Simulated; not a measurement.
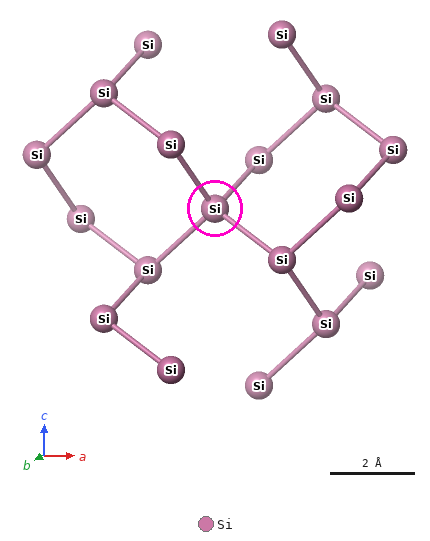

Perfect Si. The picture is a ball-and-stick view of the atoms within 5.4 Å of one point, in a slice 4.2 Å thick across the line of sight, seen from a free direction.

These are results of DFT, PBE, plane-wave PAW, default files, scalar-relativistic, frozen cores, not measurements. (plane-wave cutoff 420 eV; k-point mesh 3 × 3 × 3; occupations fermi dirac; smearing width 0.01 eV; no spin polarisation) A uniform background neutralises the charged cell. The axes drawn are those of the host's conventional cell.

A silicon atom is replaced by gallium at the ringed place, in charge state −1. The supercell has 54 sites, and the atoms are relaxed at the host's cell.

Question: Predict the relaxed surroundings of the defect.

Answer: In the host the Si atom has 4 Si at 2.35 Å; the Ga atom ends with 4 Si at 2.36 Å. Of the host's atoms, a silicon atom moves furthest from its site, by 0.02 Å. Relaxing the atoms from the host's sites lowers the energy by 0.05 eV.

The relaxed defect, seen from the same direction:

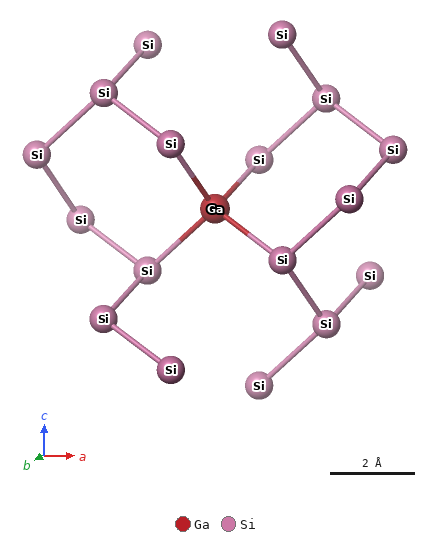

Limits of the set-up: the cell is charged, on a uniform background, and energies carry no finite-size correction.

Time and hardware: the run behind this (54 atoms in its input) needed 24 s of wall time on 4 threads of AMD EPYC 9R45 (Zen 5), with a peak memory of 3.7 GiB. Launch command: `dft run input.yaml --threads 4 --pin off --max-ram 8192MiB --backend cpu --events-out ev --progress --plain --runs-dir out`. The machine was shared, and the program was a development build.
